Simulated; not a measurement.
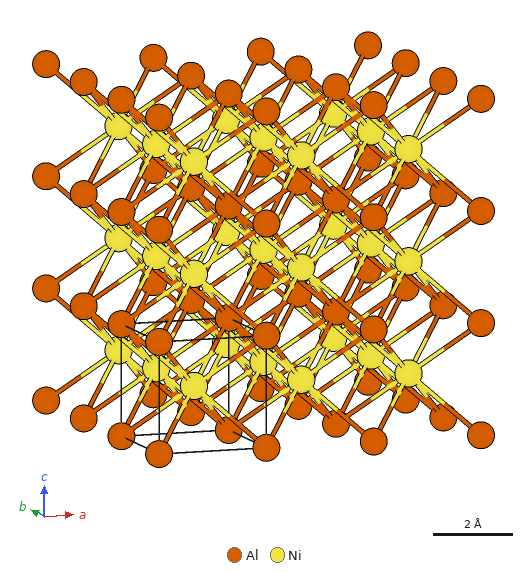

Solid AlNi (set up in Pm-3m), before the relaxation. The picture is a ball-and-stick view of the cell of the calculation, repeated 3 × 3 × 3 with one cell outlined, seen slightly off an axis.

Computed with DFT PBE, scalar-relativistic, plane waves, PAW.

Input file:
```yaml
crystal:
  lattice:
    - [2.881, 0.0, 0.0]
    - [0.0, 2.881, 0.0]
    - [0.0, 0.0, 2.881]
  atoms:
    - { symbol: Al, position: [0.0, 0.0, 0.0] }
    - { symbol: Ni, position: [0.5, 0.5, 0.5] }
basis:
  ecutwfc: 420
kpoints:
  mp_grid: { grid: [14, 14, 14] }
hamiltonian:
  xc: pbe
scf:
  occupations: { method: gaussian, width: 0.1 }
output:
  forces: true
  stress: true
  eigenvalues: true
relax:
  adjacent_minimum: "off"
  f_tol: 0.005
  max_steps: 80
  cell: { stress_tol: 0.05 }
```

Run as
```bash
dft run input.yaml --threads 4 --pin off --max-ram 11264MiB --backend cpu --events-out ev --progress --plain --runs-dir out
```

### What does the optimiser find from here?

After 2 accepted moves (3 points after the start) the energy has fallen by 1.9 meV per cell of the calculation. All forces vanish by symmetry, so only the cell relaxes. The pressure goes from 2.08 to 0.02 GPa. The SCF was repeated once at an unchanged geometry on a basis and grid sized afresh for the cell, which shifted the energy by 0.1 meV per cell of the calculation at most. The atoms keep their places relative to the cell (all moves are under 0.005 Å). The volume changes by +1.3 %, with a = b = c 2.881 → 2.893 Å (+0.4 %). Some distances before and after: Al1–Ni2 2.495 → 2.505 Å. The space group stays Pm-3m (No. 221).

Limits of the set-up: an element that often carries a moment was run without spin polarisation.
